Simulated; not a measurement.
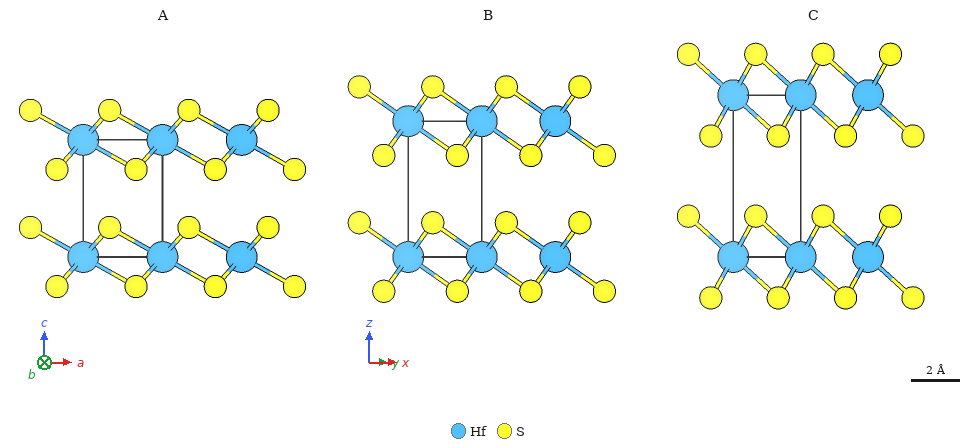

Energy scan for a crystal of HfS₂ (P-3m1), in which the ratio of the cell's length along z to its lengths across, counted as 1 for the reference, is changed at fixed volume (a c/a path), with the atoms kept at their fractional coordinates. x, y and z are the Cartesian axes of the input. A ball-and-stick model of the cell of the calculation, repeated 2 × 1 × 1 with one cell outlined, seen along the b axis.

These are results of an electronic-structure code, DFT PBE+D3(BJ), scalar-relativistic, plane waves, PAW, not measurements. Set-up: plane-wave cutoff 420 eV; k-point mesh 12 × 12 × 6; occupations gaussian; smearing width 0.05 eV; no spin polarisation. Energies (free energies at the smearing named) are counted from the relaxed crystal.

Rank the frames from lowest to highest energy.

Lowest first: B (the relative ratio 1.00, 0 meV/atom), A (the relative ratio 0.80, 158 meV/atom), C (the relative ratio 1.30, 309 meV/atom). Over the whole scan: the lowest computed point lies at the relative ratio 1.00 (0 meV/atom). The end points stand at 158 meV/atom (0.80) and 309 meV/atom (1.30). The distortion keeps the space group P-3m1. At the relative ratio 1.30 the cell of the drawing goes a 3.606 → 3.304 Å, b 3.606 → 3.304 Å, c 5.770 → 6.873 Å. The band gap on the mesh, 0.85 eV in the reference, closes at 1.20, 1.30.

Time and hardware: 9 of the runs behind this (PBE+D3(BJ) single point; inputs of 3 atoms) needed 1.8 to 2.6 s of wall time each (median 2.1 s), on one thread of AMD EPYC 9R45 (Zen 5). Launch command: `dft run input.yaml --threads 1 --pin off --max-ram 2560MiB --backend cpu --events-out ev --progress --plain --runs-dir out`. The hosts were shared, so the times are rough. The program was a development build.
